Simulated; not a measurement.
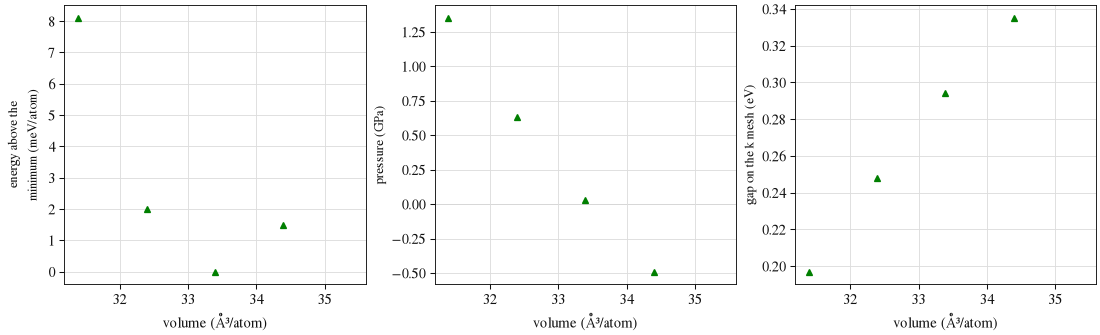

The figure shows the energy above the minimum, pressure and gap on the k mesh against volume for Rb₃AuO, space group Pm-3m (No. 221).

The given structure:
```
CELL_PARAMETERS angstrom
5.50657 0.00000 0.00000
0.00000 5.50657 0.00000
0.00000 0.00000 5.50657
ATOMIC_POSITIONS crystal
Rb 0.50000 0.50000 0.00000
Rb 0.00000 0.50000 0.50000
Rb 0.50000 0.00000 0.50000
Au 0.00000 0.00000 0.00000
O 0.50000 0.50000 0.50000
```

Method: third-order Birch-Murnaghan fit to density functional energies at scaled volumes of the given relaxed cell, shape and atoms relaxed at each volume (as far as symmetry leaves them free); energies count from the fitted minimum; plane waves with PAW datasets, Γ-centred k mesh. Level: r2SCAN, no spin polarisation.

- wave cutoff: 500 eV
- k mesh: 8×8×8
- occupations: Gaussian
- smearing width: 0.01 eV

The point at volume 35.398 Å³/atom is left out of the plot. What does the calculation give there?

```json
{"volume (Å³/atom)": "35.398", "energy above the minimum (meV/atom)": "5.9", "pressure (GPa)": "-0.92", "gap on the k mesh (eV)": "0.372"}
```

Keep in mind: a crossing between the sampled k points may be missed.

Wall times with 5 atoms in the input, where recorded: r2SCAN single point (4 runs), 23 to 34 s each; r2SCAN cell relaxation, 85 s. They ran on one thread of Arm Neoverse V2. Each time covers all that its run computed. The hosts were shared with other jobs. The program was a development build.
